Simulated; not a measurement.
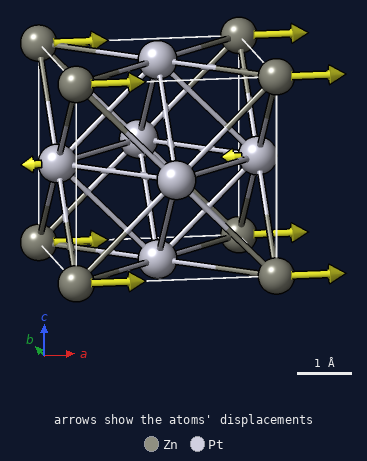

Phonons of solid ZnPt₃ at 0.98 times its rest volume, at the zone centre. The optical levels lie at 118 (×3), 146 (×3), 213 (×3) cm⁻¹. One mode is drawn. The yellow arrows give the relative displacements of the atoms. Style: ball-and-stick. Shown: the cell of the calculation, slightly off an axis.

These are results of DFT LDA, scalar-relativistic, plane waves, PAW, not measurements. (plane-wave cutoff 420 eV; k-point mesh 12 × 12 × 12; occupations fermi dirac; smearing width 0.15 eV; no spin polarisation)

The frequencies depend somewhat on the k-mesh and the smearing.

Q: Which of these frequencies is the drawn mode's?

A: The level at 146 cm⁻¹. This is the T₁u mode (triply degenerate; one member of the set is drawn), optical level 2 of 3, counted from below, infrared-active by symmetry. All motion is along a; the kinetic energy is shared as Zn 68 %, Pt 32 %. In this calculation the crystal has no gap, so free carriers would screen its infrared response.

Run time: the LDA phonon run behind this took 4.8 min (wall time) on one thread of Arm Neoverse V2, with a peak memory of 2.3 GiB. Launch command: `dft run input.yaml --threads 1 --pin off --max-ram 3072MiB --backend cpu --events-out ev --progress --plain --runs-dir out`. The host was shared with other jobs. The program was a development build.
